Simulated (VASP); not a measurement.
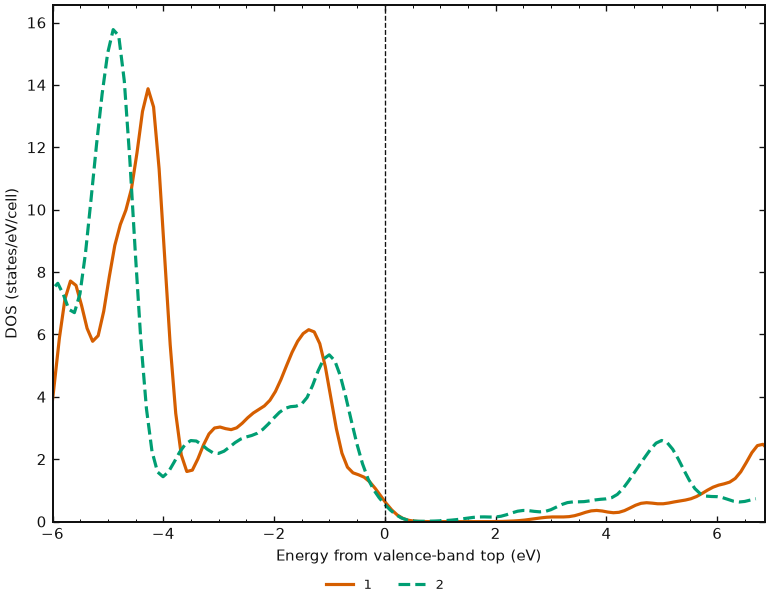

Total densities of states of ZnO, space group P6_3/mmc (No. 194), 4 atoms in the cell (a = 3.288 Å, c = 7.130 Å (hexagonal axes)), by two methods on the same cell. The DOS curves are built from the levels of the k mesh with Gaussians 0.55 eV wide, which also blur the band edges; ripples of that width can come from the mesh. Each is counted from its own valence-band top.

### Which curve is which? The methods: PBE, TB-mBJ.

1 is TB-mBJ; 2 is PBE. TB-mBJ gives a gap of 2.36 eV and PBE gives a gap of 0.82 eV.

Settings. TB-mBJ: VASP PAW PBE potentials, release 64 (Zn, O), no spin polarisation, no spin-orbit coupling, 10×10×4 k mesh, 520 eV cutoff, Gaussian smearing of 0.02 eV (VASP 6.6.1). PBE: VASP PAW PBE potentials, release 64 (Zn, O), no spin polarisation, no spin-orbit coupling, 10×10×4 k mesh, 520 eV cutoff, Gaussian smearing of 0.02 eV (VASP).

Gaps are the smallest over all k points computed. The usual form of ZnO is wurtzite. TB-mBJ: the PAW data sets were made with another functional. TB-mBJ: this is a model potential built to give gaps, with no total energy. LDA, GGA and most meta-GGA functionals understate gaps.

Wall times with 4 atoms in the input: PBE band structure, 64 s; TB-mBJ band structure, 3.1 min. They ran on one MPI rank of Intel Xeon 6975P-C (Granite Rapids). Launch command: `mpirun -np 1 vasp_std > vasp.out`. The times give a sense of scale, and aren't a controlled comparison. The hosts were shared with other jobs.
